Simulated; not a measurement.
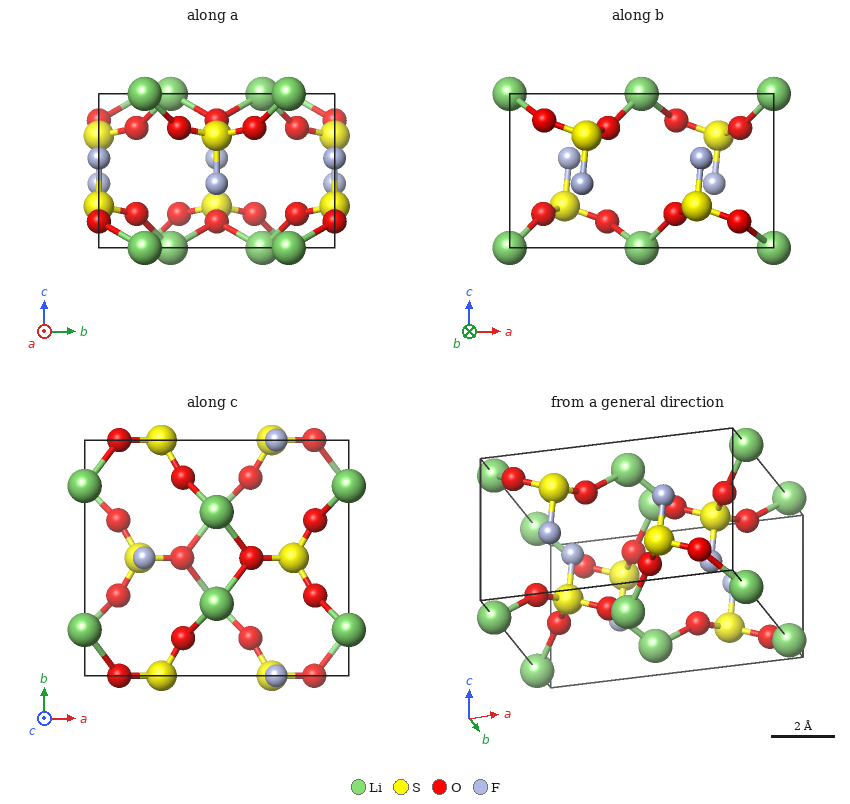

Crystal structure, ball-and-stick style, seen along the a axis, along the b axis, along the c axis and from a general direction. Lines trace the edges of the conventional unit cell.

Unit-cell dimensions: a = 8.52 Å, b = 7.60 Å, c = 4.97 Å, α = 90.00°, β = 90.00°, γ = 90.00°.

### What is the formula unit?

LiSO3F. The cell holds 4 Li, 4 S, 12 O, 4 F, counting shared atoms by their share.

### Identify the Bravais lattice.

Base-centred monoclinic.

### To which atoms is each F bonded?

Each F has one S at about 1.6 Å.

### In how many dimensions do the bonds extend?

The contacts within bonding distance build LiSO3F layers parallel to (001).

The geometry is that of a structure as deposited in the Crystallography Open Database, scaled to 99.2 % of the listed volume, without relaxation. It was run through an electronic-structure code as a DFT input.

At this level of theory the cell isn't at rest (compressed, at 7 GPa and force components up to 1.7 eV/Å), so its distances can differ from those at equilibrium, the more so the softer the solid.

The run behind this (12 atoms in its input) took 31 s on one thread (processor not recorded). The program was a development build.
